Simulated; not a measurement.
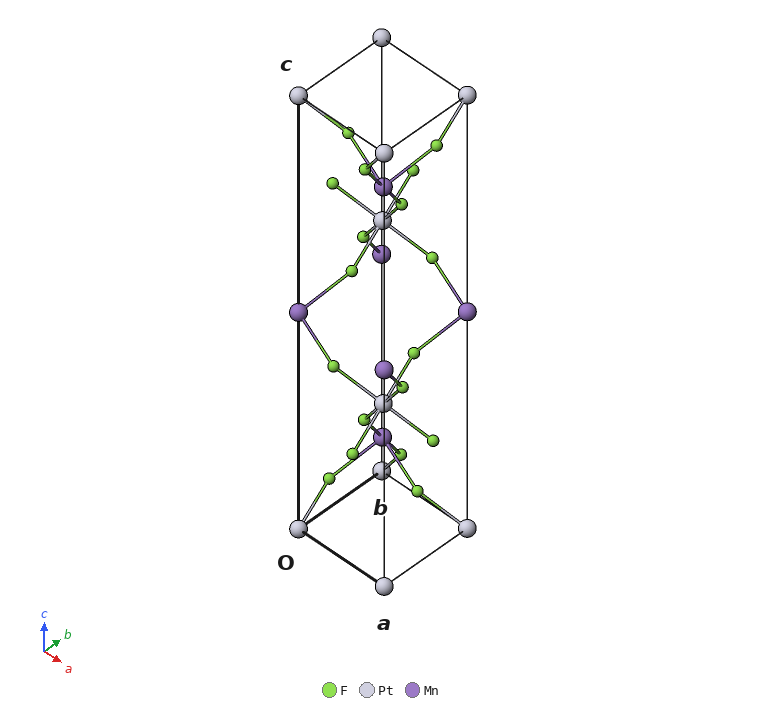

For MnPtF6, the input geometry of an electronic-structure calculation (not necessarily at equilibrium): one unit cell is drawn above. The drawing is computed from the coordinates (standard cell, symmetry found to 0.002 Å).

```xyz
24
Lattice="5.0900 0.0000 0.0000 -2.5450 4.4081 0.0000 0.0000 0.0000 14.2300" Properties=species:S:1:pos:R:3 pbc="T T T"
F    -1.0435    4.1965    1.1384
F     1.6110    3.2135    1.1384
F    -0.5675    1.4062    1.1384
F     1.0435    1.6809    3.6049
F     3.4790    2.6639    3.6049
F     3.1125    0.0632    3.6049
Pt    0.0000    0.0000    0.0000
Mn    0.0000    2.9387    2.3717
F     4.0466    1.2578    5.8817
F     1.6110    0.2748    5.8817
F     1.9775    2.8755    5.8817
F    -1.5016    3.1503    8.3483
F     0.9340    4.1333    8.3483
F     0.5675    1.5325    8.3483
Pt    2.5450    1.4694    4.7433
Mn    0.0000    0.0000    7.1150
F     1.5016    2.7271   10.6251
F    -0.9340    1.7441   10.6251
F    -0.5675    4.3449   10.6251
F     3.5885    0.2116   13.0916
F     0.9340    1.1946   13.0916
F     3.1125    3.0019   13.0916
Pt    0.0000    2.9387    9.4867
Mn    2.5450    1.4694   11.8583
```

What is its point group?

Answer. -3 (S6), order 6, trigonal system: one threefold axis, an inversion centre.

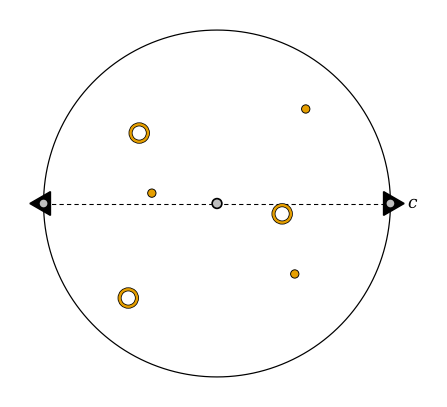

Stereographic projection: filled dots lie in the upper hemisphere, open rings in the lower; heavy lines are mirror planes (a heavy rim: a mirror in the plane of the page); lens, triangle, square and hexagon are 2-, 3-, 4- and 6-fold axes, a lens in an open square is −4, a triangle in an open hexagon −6; thin dashed diameters join the ends of axes that lie in the page; a small open circle marks inversion. The poles are one general form. The a axis points at the viewer.

What does this class allow?

Answer. Class -3 is centrosymmetric, so neither piezoelectric nor pyroelectric; it is not chiral. Its Laue class is -3.

The calculation behind this (8 atoms in its input) took 11 s on 2 threads (processor not recorded). The program was a development build.
